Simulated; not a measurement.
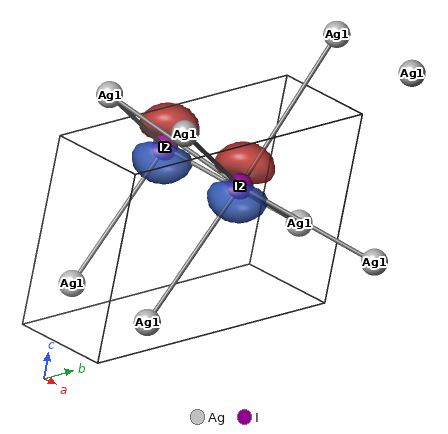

AgI: one atom of the 2-atom cell (and its periodic copies) was moved a little. Density after less density before, blue at +1.5 and red at −1.5 e/Å³, seen slightly off an axis; cell a = 4.36 Å, b = 4.36 Å, c = 4.36 Å, α = 60.00°, β = 60.00°, γ = 60.00°. The lobes lie largely inside the PAW sphere, where the density is a smoothed one.

Space group Fm-3m. The cell comes from a database of computed structures, not from a measurement.

These are results of DFT PBE, scalar-relativistic, plane waves, PAW, not measurements.

### Which atom moved, and which way?

I2 moved towards the blue lobe, downwards in the picture. In the run the shift was 0.15 Å roughly along [2 −1 −2] in the axes of the cell drawn.

### How much does the computed force on the atom change?

The force on it changes by 0.08 eV/Å along the move, against it: a stiffness of about 0.56 eV/Å² for this sublattice shift.

Cost: of two timed runs behind this (inputs of 2 atoms), the shorter needed 9.4 s of wall time and the longer 42 s, on one thread of Arm Neoverse V1. The hosts were shared with other jobs. The program was a development build.
